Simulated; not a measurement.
# HfC (P6_3/mmc): settings compared, part 2 of 2

Earlier steps stand in the parts before.

### Step 5. Projected density of states, PBEsol+U

input.yaml reads:

```yaml
crystal:
  lattice:
    - [3.3428660531, 0.0, 0.0]
    - [-1.6714330265, 2.8950069234, 0.0]
    - [0.0, 0.0, 5.202714]
  atoms:
    - { symbol: Hf, position: [0.3333333333, 0.6666666667, 0.25] }
    - { symbol: Hf, position: [0.6666666667, 0.3333333333, 0.75] }
    - { symbol: C, position: [0.0, 0.0, 0.5] }
    - { symbol: C, position: [0.0, 0.0, 0.0] }
hamiltonian:
  xc: pbesol
  pseudopotentials: { kind: paw }
  hubbard: { sites: [{ species: Hf, l: d, u_eff: 3.0 }] }
kpoints:
  mp_grid: { grid: [9, 9, 5] }
scf:
  occupations: { method: fermi_dirac, width: 0.05 }
  n_extra_bands: 10
output:
  forces: true
  stress: true
  eigenvalues: true
  dos: { projected: true, de: 0.05, nscf_kmesh: { grid: [14, 14, 8] } }
```

The run is started by

```sh
$ dft run input.yaml --threads 2 --pin off --max-ram 5632MiB --backend cpu --events-out ev --progress --plain --runs-dir out
```

Wall time 34 s (2 threads of Intel Xeon at 2.50GHz (Skylake/Cascade Lake), shared host); peak memory 0.49 GiB.

The run converged. Its results:

- Free energy: -31686.4603 eV
- Pressure: -3.1 GPa
- Band gap on the k mesh: none (metal or under the smearing width)
- Density of states at the Fermi level: 0.49 states/eV per cell

Stress tensor (GPa, compression positive):
```
-5.32  0.00  0.00
 0.00 -5.32  0.00
 0.00  0.00  1.25
```

Levels at points of the mesh, in eV from the Fermi level:
```
           k point  band 27  band 28  band 29  band 30  band 31  band 32  band 33  band 34
(0.00, 0.00, 0.00)    -3.10    -1.25    -1.25     1.19     1.59     1.59     1.92     1.92
```

States per cell in windows of 1 eV (zero at the Fermi level; states under -8 eV left out):
```
from (eV)  total  Hf 5d  C 2p  C 2s  Hf 6s  Hf 5p  Hf 5s
     -8.0   0.00   0.00  0.00  0.00   0.00   0.00   0.00
     -7.0   0.30   0.09  0.15  0.01   0.04   0.00   0.01
     -6.0   1.37   0.43  0.68  0.06   0.15   0.02   0.02
     -5.0   2.19   0.65  1.25  0.08   0.13   0.05   0.01
     -4.0   3.27   1.29  1.81  0.03   0.05   0.06   0.00
     -3.0   3.20   1.16  1.88  0.03   0.02   0.06   0.00
     -2.0   1.07   0.57  0.45  0.02   0.01   0.01   0.00
     -1.0   0.58   0.40  0.17  0.01   0.01   0.00   0.00
      0.0   1.62   0.80  0.74  0.01   0.02   0.01   0.00
      1.0   0.98   0.67  0.24  0.01   0.01   0.00   0.00
      2.0   1.38   1.07  0.20  0.04   0.02   0.00   0.00
      3.0   2.02   1.55  0.24  0.09   0.07   0.00   0.00
      4.0   3.38   2.44  0.47  0.18   0.17   0.00   0.00
      5.0   3.22   2.23  0.39  0.24   0.18   0.00   0.00
      6.0   3.34   2.02  0.62  0.28   0.16   0.00   0.01
      7.0   2.57   1.37  0.49  0.27   0.22   0.00   0.01
```

Eigenvalues of the final occupation matrices:
```
  site  spin  trace               eigenvalues
site 1     1   1.42  0.24 0.27 0.27 0.32 0.32
site 2     1   1.42  0.24 0.27 0.27 0.32 0.32
```

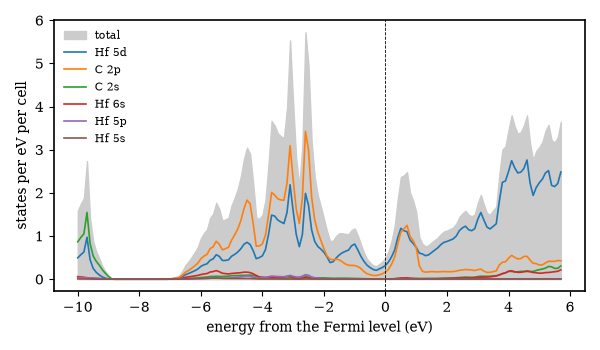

Density of states, up to where the computed bands end.

### Step 6. Projected density of states, PBEsol+U

input.yaml: that of step 5 with these lines changed.

```diff
@@ -13,3 +13,3 @@
   pseudopotentials: { kind: paw }
-  hubbard: { sites: [{ species: Hf, l: d, u_eff: 3.0 }] }
+  hubbard: { sites: [{ species: Hf, l: d, u_eff: 4.0 }] }
 kpoints:
```

Potentials or basis: built-in PAW.

The run is started by

```sh
$ dft run input.yaml --threads 2 --pin off --max-ram 5632MiB --backend cpu --events-out ev --progress --plain --runs-dir out
```

Run time: 36 s. Hardware: 2 threads of Intel Xeon at 2.50GHz (Skylake/Cascade Lake), shared host; peak memory 0.49 GiB.

Results (log left out):

* Free energy: -31684.4420 eV
* Pressure: -1.5 GPa
* Band gap on the k mesh: none (metal or under the smearing width)
* Density of states at the Fermi level: 0.50 states/eV per cell

Stress tensor (GPa, compression positive):
```
-4.19  0.00  0.00
 0.00 -4.19  0.00
 0.00  0.00  3.73
```

Levels at points of the mesh, in eV from the Fermi level:
| k point | band 26 | band 27 | band 28 | band 29 | band 30 | band 31 | band 32 | band 33 | band 34 | band 35 |
| --- | --- | --- | --- | --- | --- | --- | --- | --- | --- | --- |
| (0.00, 0.00, 0.00) | -3.11 | -3.11 | -1.30 | -1.30 | 1.24 | 1.64 | 1.64 | 1.92 | 1.92 | 2.14 |

States per cell in windows of 1 eV (zero at the Fermi level; states under -8 eV left out):
| from (eV) | total | Hf 5d | C 2p | C 2s | Hf 6s | Hf 5p | Hf 5s |
| --- | --- | --- | --- | --- | --- | --- | --- |
| -8.0 | 0.00 | 0.00 | 0.00 | 0.00 | 0.00 | 0.00 | 0.00 |
| -7.0 | 0.36 | 0.11 | 0.18 | 0.01 | 0.04 | 0.00 | 0.01 |
| -6.0 | 1.42 | 0.44 | 0.72 | 0.06 | 0.15 | 0.02 | 0.02 |
| -5.0 | 2.16 | 0.64 | 1.24 | 0.08 | 0.12 | 0.05 | 0.01 |
| -4.0 | 3.41 | 1.33 | 1.92 | 0.03 | 0.05 | 0.06 | 0.00 |
| -3.0 | 3.02 | 1.06 | 1.81 | 0.03 | 0.02 | 0.05 | 0.00 |
| -2.0 | 1.00 | 0.55 | 0.40 | 0.02 | 0.01 | 0.01 | 0.00 |
| -1.0 | 0.59 | 0.40 | 0.16 | 0.01 | 0.01 | 0.00 | 0.00 |
| 0.0 | 1.67 | 0.82 | 0.78 | 0.01 | 0.02 | 0.01 | 0.00 |
| 1.0 | 0.92 | 0.66 | 0.20 | 0.01 | 0.01 | 0.00 | 0.00 |
| 2.0 | 1.38 | 1.07 | 0.19 | 0.04 | 0.03 | 0.00 | 0.00 |
| 3.0 | 2.07 | 1.57 | 0.25 | 0.09 | 0.08 | 0.00 | 0.00 |
| 4.0 | 3.41 | 2.46 | 0.46 | 0.19 | 0.17 | 0.00 | 0.00 |
| 5.0 | 3.25 | 2.26 | 0.38 | 0.24 | 0.19 | 0.00 | 0.00 |
| 6.0 | 3.44 | 2.08 | 0.61 | 0.29 | 0.18 | 0.00 | 0.01 |
| 7.0 | 2.55 | 1.34 | 0.49 | 0.26 | 0.23 | 0.00 | 0.01 |

Eigenvalues of the final occupation matrices:
```tsv
site	spin	trace	eigenvalues
site 1	1	1.40	0.24 0.27 0.27 0.31 0.31
site 2	1	1.40	0.24 0.27 0.27 0.31 0.31
```

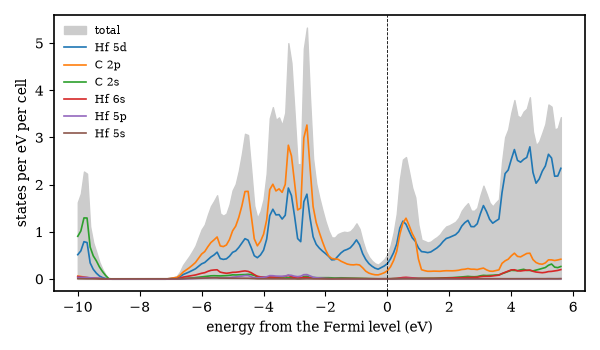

Density of states, up to where the computed bands end.

The run has no spin-orbit coupling, so splittings on Hf are missing.

### Step 7. Overview

| level | U | hubbard projectors | double counting | gap on the mesh (eV) | pressure (GPa) |
| --- | --- | --- | --- | --- | --- |
| PBEsol | - | - | - | none | -7.4 |
| PBEsol+U | Hf d U = 1 eV | ortho-atomic (the default) | fll (the default) | none | -6.0 |
| PBEsol+U | Hf d U = 2 eV | ortho-atomic (the default) | fll (the default) | none | -4.6 |
| PBEsol+U | Hf d U = 3 eV | ortho-atomic (the default) | fll (the default) | none | -3.1 |
| PBEsol+U | Hf d U = 4 eV | ortho-atomic (the default) | fll (the default) | none | -1.5 |

Alike in all rows: task projected density of states; potentials or basis built-in PAW; no spin polarisation; cell as given; k mesh 9 × 9 × 5; cutoff (eV) 420; smearing fermi-dirac 0.05 eV.

Every run on the cell as given and a fine mesh finds a metal. The pressure there spans -7.4 GPa (PBEsol) to -1.5 GPa (PBEsol+U); a positive pressure means that this level wants a larger cell, a negative one a smaller.

Total energies depend on the potentials used, so only differences within one code and one set of settings carry meaning.
